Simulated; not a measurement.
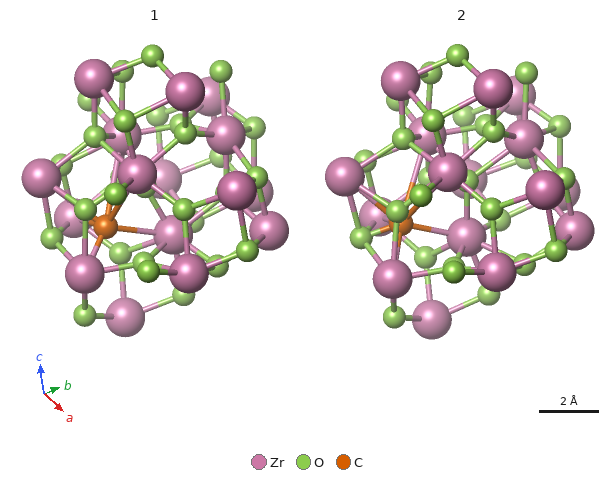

Two geometries of a defect cell of composition Zr16CO32, drawn at one scale. One is the start of a relaxation, the other its converged end. The picture is a ball-and-stick view of the atoms within 5.0 Å of the atom that moves most (axes of the cell of the calculation (origin shifted)), seen slightly off an axis.

These are results of DFT PBE, scalar-relativistic, plane waves, PAW, not measurements. Set-up: plane-wave cutoff 420 eV; k-point mesh 2 × 2 × 2; occupations gaussian; smearing width 0.01 eV; mesh shifted by (0.5, 0.5, 0.5); no spin polarisation; atoms relaxed in a fixed cell; force threshold 0.025 eV/Å; at most 45 steps.

**Which of the two is the end point?**

Structure 2 is the relaxed one. Case: C interstitial, charge +0, atoms relaxed at the host's cell. Over 15 accepted moves (17 points after the start) the energy falls by 3.872 eV per cell of the calculation. The largest force component goes from 5.4 to 0.022 eV/Å. The line search rejected the trial steps at points 5, 16 of the run, counted from 0. An O atom moves most: 0.57 Å roughly along [1 1 1]. By element the largest moves are O 0.57 Å, Zr 0.47 Å, C 0.47 Å. The lattice vectors keep their values. Some distances before and after: O–Zr 3.252 → 2.391 Å, C–O 1.918 → 2.675 Å, O–Zr 2.300 → 3.037 Å, C–O 1.899 → 2.541 Å. New near contacts form, among them: O–Zr (3.25 → 2.39 Å). Near contacts open, among them: O–Zr (2.30 → 3.04 Å). Bond angles that change, for instance: Zr–C–Zr 115.3° → 97.3°, Zr–O–Zr 127.9° → 111.0°, Zr–O–Zr 127.9° → 111.5°.

Cost: the PBE relaxation behind this (49 atoms in its input) took 8.7 min of wall time on 4 threads of Intel Xeon Platinum 8375C (Ice Lake), with a peak memory of 2.8 GiB. Launch command: `dft run input.yaml --threads 4 --pin off --max-ram 10240MiB --backend cpu --events-out ev --progress --plain --runs-dir out`. The machine was shared with other jobs. The program was a development build.
